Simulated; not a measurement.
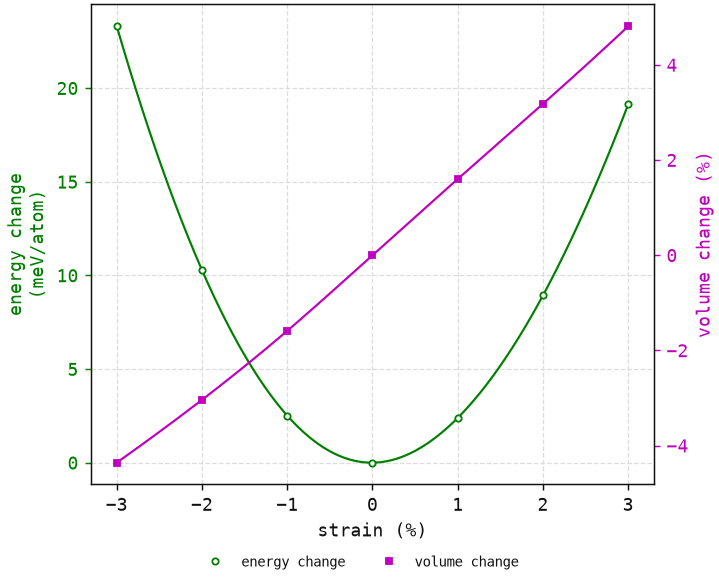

Plotted: energy change and volume change against strain for Al₃Cu₂, space group P-3m1 (No. 164).

The given structure:
```xyz
5
Lattice="4.0986 0.0000 0.0000 -2.0493 3.5495 0.0000 0.0000 0.0000 4.9821" Properties=species:S:1:pos:R:3 pbc="T T T"
Al    0.0000    0.0000    0.0000
Al    0.0000    2.3663    1.7512
Al    2.0493    1.1832    3.2309
Cu    0.0000    2.3663    4.1964
Cu    2.0493    1.1832    0.7857
```

Method: energy, stress and cell of a relaxed crystal along a series of strains, atoms and what the cell freedom names relaxed within the symmetry; plane waves with PAW datasets, Γ-centred k mesh; energies extrapolated to zero smearing. Level: PBEsol, no spin polarisation.

| setting | value |
| --- | --- |
| wave cutoff | 420 eV |
| k mesh | 12×12×8 |
| occupations | Gaussian |
| smearing width | 0.1 eV |
| strain kind | biaxial in the ab plane |
| cell freedom | length and tilt of c free |

> Is the given structure stable along this path?

Yes: the energy rises on both sides of the starting structure, which is therefore a minimum along this path.

> Read off the course of the volume change.

It rises from −4.36 % at strain −3 % to 4.81 % at 3 %.

> Is there a gap?

No, the levels on the k mesh show a metal at every point.

Wall times with 5 atoms in the input: PBEsol single point, 5 s on one thread of AMD EPYC 9R45 (Zen 5); PBEsol cell relaxation (6 runs), 1.9 to 3 min each on one thread of Arm Neoverse N1. Launch command: `dft run input.yaml --threads 1 --pin off --max-ram 2560MiB --backend cpu --events-out ev --progress --plain --runs-dir out`. This isn't a like-for-like benchmark. The hosts were shared, and the program was a development build.
